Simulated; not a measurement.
## Band-structure calculation of CuI

- system: CuI (Cmcm, 4 atoms in the cell)
- method: DFT, PBE, plane waves, PAW, no spin polarisation

The structure derives from a Materials Project entry. The geometry comes from this level: r2scan-rvv10 (a point of a series of strains). It belongs to a series of runs on one base structure; here: uniaxial_x strain +4.6%. Figures and captions count atoms from 1; the log counts them from 0 in places.

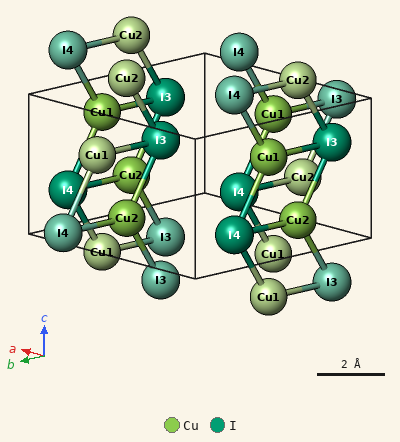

Figure 1. The structure (ball-and-stick view of the cell 2 times as large as that of the calculation, set on its symmetry axes, seen at an oblique angle; neighbours outside the cell are drawn fainter; atoms are numbered from 1 in the order of the input).

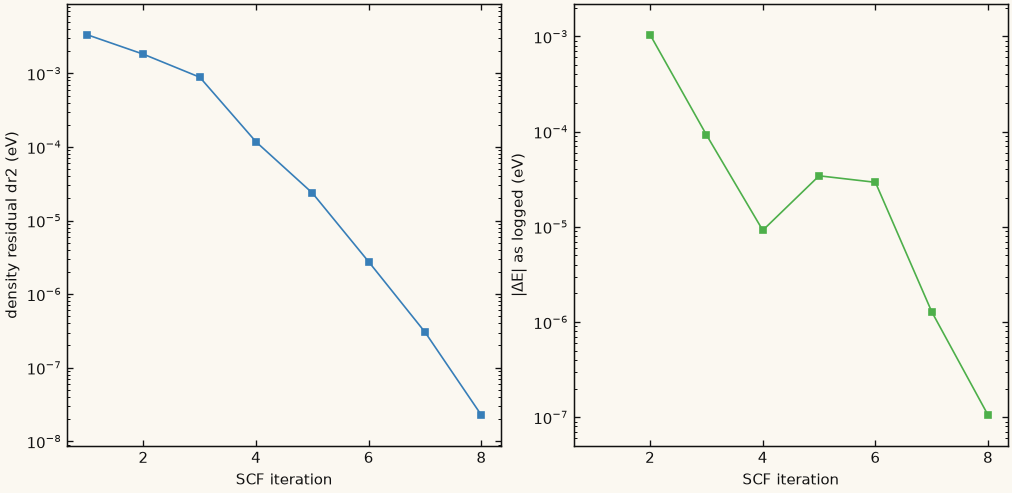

Figure 2. Convergence of the self-consistent field: density residual dr2 and size of the energy change against the SCF iteration. The residual falls at every step.

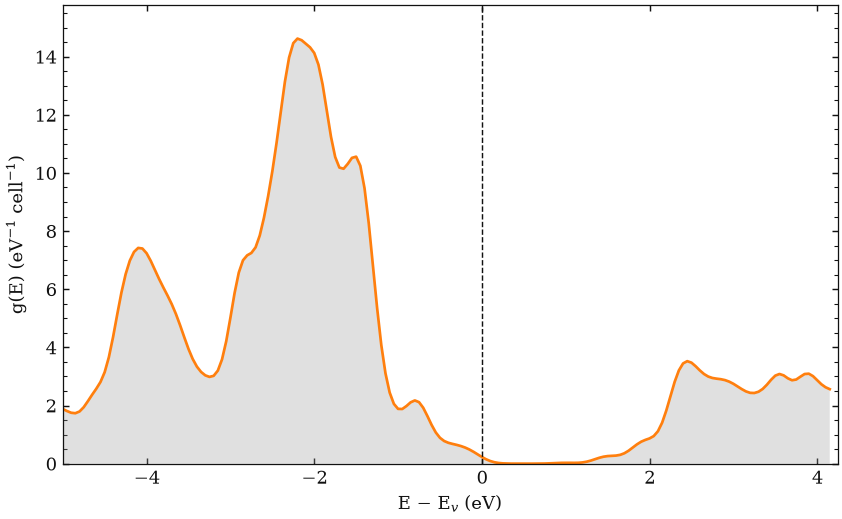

Figure 3. Density of states (the curve is built from the levels of the k mesh with Gaussians 0.3 eV wide, which also blur the band edges), with energies from the valence-band top. There is a gap of 0.99 eV on the k-point mesh. Small ripples come from the finite k-point mesh.

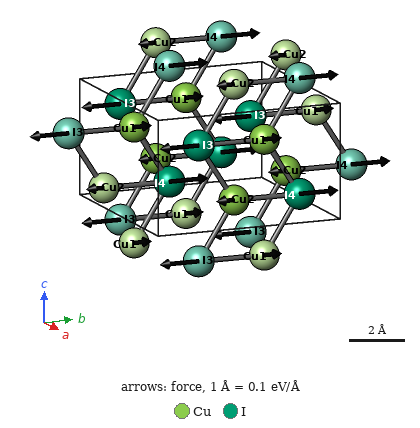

Figure 4. Forces on the atoms as black arrows (ball-and-stick view of the cell 2 times as large as that of the calculation, set on its symmetry axes, seen slightly off an axis; neighbours outside the cell are drawn fainter; atoms are numbered from 1 in the order of the input). The largest act on I3, I4 (0.15 eV/Å); Cu1, Cu2 (0.07 eV/Å). The geometry is not a stationary point of this energy.

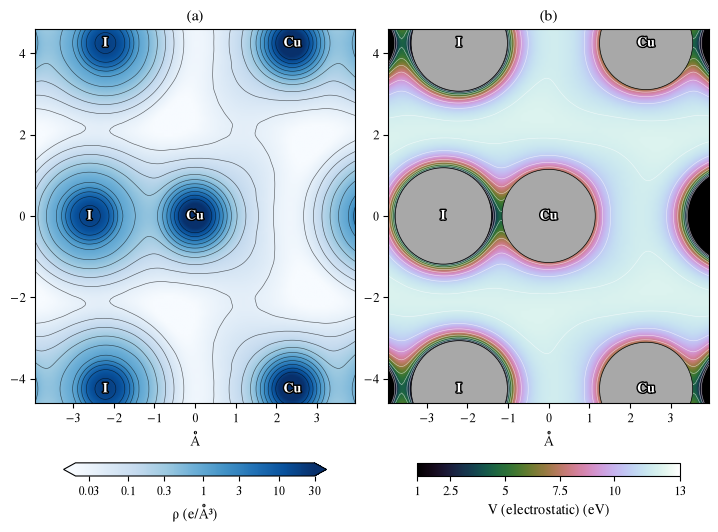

Figure 5. (a) valence charge density (pseudo); (b) electrostatic potential (local pseudopotential plus Hartree) felt by an electron on the (101) plane of the conventional cell. Grey discs, where drawn, cover atomic cores. Cu–I (2.59 Å): ρ is about 0.43 e/Å³ halfway. Away from the nuclei the density in this plane falls to 0.02 e/Å³ at its lowest. Outside the cores the potential energy rises away from the atoms and is highest about 2.3 Å from the nearest atoms; outside the discs it spans about 11 eV, and its zero is arbitrary. The plotted fields are those of the smooth pseudo-waves, so they aren't physical inside the PAW spheres.

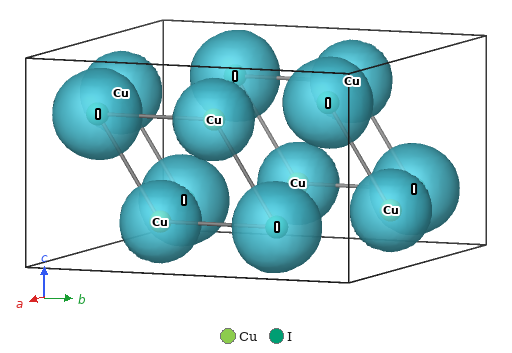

Figure 6. Isosurface of the valence charge density (pseudo) at 0.8 e/Å³ (cyan), seen slightly off an axis. Sticks mark near contacts. The outline is the cell set on symmetry axes. At this value the density breaks into separate islands; it holds about 80 % of the electrons treated as valence (semicore included). It is pinched off along the Cu–I (2.57 Å) contacts. On the grid the lowest density along these lines, outside the cores, is 0.4 e/Å³ (Cu–I, 2.57 Å).

These pictures come from the run below.

**Input**
```yaml
crystal:
  lattice:
    - [3.663867184, -3.5931530553, 0.0]
    - [3.663867184, 3.5931530553, 0.0]
    - [0.0, 0.0, 4.3220095893]
  atoms:
    - { symbol: Cu, position: [0.4167892457, 0.5832107543, 0.75] }
    - { symbol: Cu, position: [0.5832107543, 0.4167892457, 0.25] }
    - { symbol: I, position: [0.7771457988, 0.2228542012, 0.75] }
    - { symbol: I, position: [0.2228542012, 0.7771457988, 0.25] }
kpoints:
  mp_grid: { grid: [6, 6, 6] }
  band_path:
    path:
      - [0.0, 0.0, 0.0]
      - [-0.5, 0.5, 0.0]
      - [-0.487713476, 0.512286524, 0.0]
      - [0.487713476, 0.487713476, 0.0]
      - [0.0, 0.0, 0.5]
      - [0.487713476, 0.487713476, 0.5]
      - [-0.487713476, 0.512286524, 0.5]
      - [-0.5, 0.5, 0.5]
      - [0.0, 0.5, 0.0]
    npoints: 1
hamiltonian:
  xc: pbe
scf:
  occupations: { method: fermi_dirac, width: 0.02 }
  n_extra_bands: 5
output:
  forces: true
  stress: true
  eigenvalues: true
  write_density: true
  write_potential: true
  elf: true
  volumetric_format: npy
```

Command:
```bash
dft run input.yaml --threads 4 --pin off --max-ram 4608MiB --backend cpu --events-out ev --progress --plain --runs-dir out
```

**Output**
```
scf.n_extra_bands = 5 over 36 filled bands (N_el = 72.0): the run solves 41 bands
Engine: dft, aarch64-unknown-linux-gnu
Pseudopotentials: kind: paw
Pseudopotential: Cu, paw, valence charge 19, recommended cutoff 420 eV (normal), Cu.paw
Pseudopotential: I, paw, valence charge 17, recommended cutoff 420 eV (normal), I.paw
Functional definition: PBE
  parameter kappa = 0.804
  parameter beta = 0.06672455060314922
  exchange = pbe_x(kappa = kappa, mu = beta*pi^2/3)
  correlation = pbe_c(beta = beta)
Crystal: 4 atoms, lattice volume = 113.797 Å³
Basis set: ecut = 420 eV, 2223 PW (Γ), exchange–correlation on 72×72×60 points (8 copies of the dense FFT grid, shifted against one another)
Bands: 41, of which v1, the nominal top of the filled ones, is band 36 counted from 1 (35 counted from 0)
Symmetry: 8 space group operations
Space group: Cmcm (ITA 63), of the structure as read, at distance tolerance 4.8e-5 Å
k-points: 52 of 216
Non-local potential: Cu, projectors of the file, l = 0: 3, l = 1: 2, l = 2: 3, l = 3: 1
Non-local potential: I, projectors of the file, l = 0: 2, l = 1: 2, l = 2: 2, l = 3: 2
PAW form: soft (Blöchl's): semilocal exchange-correlation on the pseudo side does not see the compensation charge
PAW one-centre angular grid: Cu, 590 points (default); XC on 64 Gauss nodes
PAW one-centre angular grid: I, 590 points (default); XC on 64 Gauss nodes
Initial density: superposition of atomic densities (neutral atoms: chi_scale 0, normalization atom), corrected by the library's trained network
Initial wavefunctions: pseudopotential atomic-orbital guess
Functional: x = pbe(κ = 0.804, μ = 0.2195149727645171), c = pbe(β = 0.06672455060314922)
SCF iter   1: F=—  HF=-28276.504227 eV  |F-HF|=—  |Δ(HF+E_count)|=         —  Δρ=2.03e-3  dr2=3.35e-3  ethr=1.77e-3  ⟨swp⟩=8.5  Hψ=9166  notcnv=0
preconditioner: auto → Resta (q_TF=auto, 2.528 Å⁻¹)  ε∞=8.0  [insulator: Δε(μ)=1.005 eV  Ē_g=7.906 eV  σ=0.020 eV  W_gap=1.00  n_scr=30 (ndim 8)  ℏωp=20.9 eV  f_vac=0.159  D(μ)=0.00/eV (n_scr^D=0)  ε∞_Penn≈8.0]
SCF iter   2: F=—  HF=-28276.505271 eV  |F-HF|=—  |Δ(HF+E_count)|=   1.04e-3  Δρ=1.61e-3  dr2=1.82e-3  ethr=4.66e-6  ⟨swp⟩=2.1  Hψ=4200  notcnv=0  defer=51
SCF iter   3: F=—  HF=-28276.505179 eV  |F-HF|=—  |Δ(HF+E_count)|=   9.22e-5  Δρ=8.74e-4  dr2=8.86e-4  ethr=2.53e-6  ⟨swp⟩=2.1  Hψ=3114  notcnv=0  defer=51
SCF iter   4: F=—  HF=-28276.505188 eV  |F-HF|=—  |Δ(HF+E_count)|=   9.18e-6  Δρ=2.84e-4  dr2=1.17e-4  ethr=1.23e-6  ⟨swp⟩=2.0  Hψ=2856  notcnv=0  defer=51
SCF iter   5: F=—  HF=-28276.505222 eV  |F-HF|=—  |Δ(HF+E_count)|=   3.43e-5  Δρ=1.08e-4  dr2=2.36e-5  ethr=1.62e-7  ⟨swp⟩=2.0  Hψ=2848  notcnv=0  defer=51
SCF iter   6: F=—  HF=-28276.505251 eV  |F-HF|=—  |Δ(HF+E_count)|=   2.93e-5  Δρ=4.63e-5  dr2=2.74e-6  ethr=3.28e-8  ⟨swp⟩=2.0  Hψ=3015  notcnv=0  defer=51
SCF iter   7: F=—  HF=-28276.505253 eV  |F-HF|=—  |Δ(HF+E_count)|=   1.28e-6  Δρ=1.92e-5  dr2=3.03e-7  ethr=3.80e-9  ⟨swp⟩=2.0  Hψ=3146  notcnv=0  defer=51
SCF iter   8: F=-28276.505253 eV  HF=-28276.505253 eV  |F-HF|=1.03e-8  |Δ(HF+E_count)|=   1.05e-7  Δρ=5.13e-6  dr2=2.26e-8  ethr=1.39e-10  ⟨swp⟩=14.5  Hψ=16356  notcnv=0
SCF 1 converged in 8 iterations: F = -28276.505253 eV  dr2 = 2.26e-8
  greatest PAW one-centre occupation: 1.000 electrons in one spin orbital (limit 2), on the Cu atom at site 1 (counted from 0), in its partial waves of l = 0
NSCF: frozen V_eff on 9 k-points
SCF converged after 8 iterations
Free energy (F): -28276.505253 eV
Harris-Foulkes:  -28276.505253 eV  (|F-HF|=1.03e-8)
Internal energy: -28276.505253 eV  (E = F + TS)
E sigma→0 (E₀):  -28276.505253 eV
Fermi energy:    8.469001 eV
--- Per-component energies (eV) ---
  E_band       = -1766.600250
  E_kinetic    = 979.288715
  E_local      = -16388.667452  (includes V_loc(G=0)·N_el)
  E_nonlocal   = 621.108330
  E_hartree    = 7639.661132
  E_xc         = -431.539738
  E_vxc        = -483.385942  (∫ρ·V_xc dr)
  E_paw        = -12978.685481  (= ΣΔE_a)
  E_vpaw       = -1774.286296  (= ΣTr[D̂ρ^β])
  E_aug_tail   = 0.000547  (compensation charges beyond the density's cutoff)
  E_ewald      = -7717.671306
  E_smearing   = -0.000000  (= −TS)
  E_closure    = -0.000000  (closes the sum)
  Σ components = -28276.505253   (vs F -28276.505253, Δ=0.00e0)
--- Forces (eV/Å), atoms counted from 1 ---
  atom   1  Cu     0.00000000     0.07095437     0.00000000
  atom   2  Cu     0.00000000    -0.07095437    -0.00000000
  atom   3  I      0.00000000    -0.15456696    -0.00000000
  atom   4  I      0.00000000     0.15456696     0.00000000
  max |Σ_I F_I| component: 0.00e0 eV/Å
--- Stress (GPa, compression-positive) ---
        1.035559       0.000000      -0.000000
        0.000000       2.537769       0.000000
       -0.000000       0.000000       1.899000
  P = ⅓ Tr σ = 1.8241 GPa (18.241 kbar)
--- Band table (eV; the first three rows and the last of 52) ---
  k-point 0: bands = ["-104.0828", "-104.0750", "-61.5730", "-61.5364", "-61.5224", "-61.5086", "-61.3921", "-61.3845", "-37.7801", "-37.7799", "-37.7795", "-37.7781", "-37.6916", "-37.6911", "-37.6579", "-37.6575", "-37.6427", "-37.6419", "-6.0489", "-5.1795", "2.2750", "3.7439", "3.8994", "3.9285", "3.9364", "5.2613", "5.3115", "5.5759", "5.6739", "5.7660", "6.0237", "6.0727", "6.1104", "6.4556", "7.0423", "7.9713", "8.9647", "9.6371", "10.2424", "12.6579", "12.9287"]
  k-point 1: bands = ["-104.0823", "-104.0756", "-61.5709", "-61.5393", "-61.5212", "-61.5091", "-61.3916", "-61.3851", "-37.7801", "-37.7799", "-37.7794", "-37.7783", "-37.6915", "-37.6912", "-37.6579", "-37.6576", "-37.6426", "-37.6419", "-5.9517", "-5.1857", "2.4102", "3.5884", "3.6297", "3.7909", "4.0065", "5.0569", "5.3527", "5.3722", "5.7060", "5.7206", "5.8774", "6.0871", "6.4052", "6.4260", "6.9079", "7.2726", "9.7082", "9.8745", "11.0060", "12.9398", "13.2626"]
  k-point 2: bands = ["-104.0808", "-104.0770", "-61.5648", "-61.5467", "-61.5181", "-61.5110", "-61.3902", "-61.3864", "-37.7800", "-37.7799", "-37.7793", "-37.7786", "-37.6914", "-37.6912", "-37.6578", "-37.6577", "-37.6423", "-37.6419", "-5.7041", "-5.2453", "2.5733", "2.8663", "3.3901", "3.8749", "4.2052", "4.9108", "5.0793", "5.4692", "5.6746", "5.8144", "5.9562", "6.0171", "6.3404", "6.3467", "6.4715", "6.5117", "10.6054", "10.8023", "11.8671", "13.4026", "13.7062"]
  k-point 51: bands = ["-104.0789", "-104.0789", "-61.5561", "-61.5561", "-61.5142", "-61.5142", "-61.3883", "-61.3883", "-37.7799", "-37.7799", "-37.7790", "-37.7790", "-37.6913", "-37.6913", "-37.6578", "-37.6578", "-37.6420", "-37.6420", "-5.3547", "-5.3547", "2.5120", "2.5120", "3.4321", "3.4321", "4.2290", "4.2290", "5.0805", "5.0805", "5.7424", "5.7424", "5.9103", "5.9103", "6.1199", "6.1199", "6.2986", "6.2986", "12.0768", "12.0768", "12.6172", "12.6172", "14.9035"]
```

**File rho_z.tsv**
```
# z_ang	rho[e/angstrom^3]
# format = dft-planar-average/11
# lattice	3.663867184	-3.593153055	0.000000000
# lattice	3.663867184	3.593153055	0.000000000
# lattice	0.000000000	0.000000000	4.322009589
# sites	4
# site	29	3.663867184	0.597977952	3.241507192
# site	29	3.663867184	-0.597977952	1.080502397
# site	53	3.663867184	-1.991654547	3.241507192
# site	53	3.663867184	1.991654547	1.080502397
0.000000	1.578234e-1
0.144067	1.665176e-1
0.288134	1.960444e-1
0.432201	2.697033e-1
0.576268	4.462636e-1
0.720335	7.771127e-1
0.864402	1.225549e0
1.008469	1.585186e0
1.152536	1.585186e0
1.296603	1.225549e0
1.440670	7.771127e-1
1.584737	4.462636e-1
1.728804	2.697033e-1
1.872871	1.960444e-1
2.016938	1.665176e-1
2.161005	1.578234e-1
2.305072	1.665176e-1
2.449139	1.960444e-1
2.593206	2.697033e-1
2.737273	4.462636e-1
2.881340	7.771127e-1
3.025407	1.225549e0
3.169474	1.585186e0
3.313541	1.585186e0
3.457608	1.225549e0
3.601675	7.771127e-1
3.745742	4.462636e-1
3.889809	2.697033e-1
4.033876	1.960444e-1
4.177943	1.665176e-1
```

**File v_z.tsv**
```
# z_ang	v_es[eV]	v_tot[eV]
# format = dft-planar-average/11
# xc	pbe
# density_cutoff_ev	1680
# datasets	Cu=:simpson_from_first_knot:soft	I=:simpson_from_first_knot:soft
# lattice	3.663867184	-3.593153055	0.000000000
# lattice	3.663867184	3.593153055	0.000000000
# lattice	0.000000000	0.000000000	4.322009589
# sites	4
# site	29	3.663867184	0.597977952	3.241507192
# site	29	3.663867184	-0.597977952	1.080502397
# site	53	3.663867184	-1.991654547	3.241507192
# site	53	3.663867184	1.991654547	1.080502397
0.000000	8.984337e0	1.063844e0
0.144067	8.656896e0	6.797308e-1
0.288134	7.783650e0	-3.836332e-1
0.432201	6.640914e0	-1.845243e0
0.576268	5.552462e0	-3.319537e0
0.720335	4.771186e0	-4.473396e0
0.864402	4.361960e0	-5.182050e0
1.008469	4.218052e0	-5.499238e0
1.152536	4.218052e0	-5.499238e0
1.296603	4.361960e0	-5.182050e0
1.440670	4.771186e0	-4.473396e0
1.584737	5.552462e0	-3.319537e0
1.728804	6.640914e0	-1.845243e0
1.872871	7.783650e0	-3.836332e-1
2.016938	8.656896e0	6.797308e-1
2.161005	8.984337e0	1.063844e0
2.305072	8.656896e0	6.797308e-1
2.449139	7.783650e0	-3.836332e-1
2.593206	6.640914e0	-1.845243e0
2.737273	5.552462e0	-3.319537e0
2.881340	4.771186e0	-4.473396e0
3.025407	4.361960e0	-5.182050e0
3.169474	4.218052e0	-5.499238e0
3.313541	4.218052e0	-5.499238e0
3.457608	4.361960e0	-5.182050e0
3.601675	4.771186e0	-4.473396e0
3.745742	5.552462e0	-3.319537e0
3.889809	6.640914e0	-1.845243e0
4.033876	7.783650e0	-3.836332e-1
4.177943	8.656896e0	6.797308e-1
```

**Results in brief**

| quantity | value |
| --- | --- |
| outcome | converged |
| space group (tolerance 0.01 Å) | Cmcm (63) |
| electrons treated | 72 |
| free energy | −28276.5053 eV |
| Fermi energy | 8.469 eV |
| gap on the k-point mesh | 0.99 eV |
| pressure | 1.82 GPa |
| largest force (length of the vector) | 0.155 eV/Å |
| hardware | 4 threads of Arm Neoverse N1, 24 GiB of memory available, shared host |
| wall time | 9.9 s (CPU time 37 s) |
| peak memory | 0.53 GiB |

**Notes**

Spin-orbit coupling is left out, which matters for I.
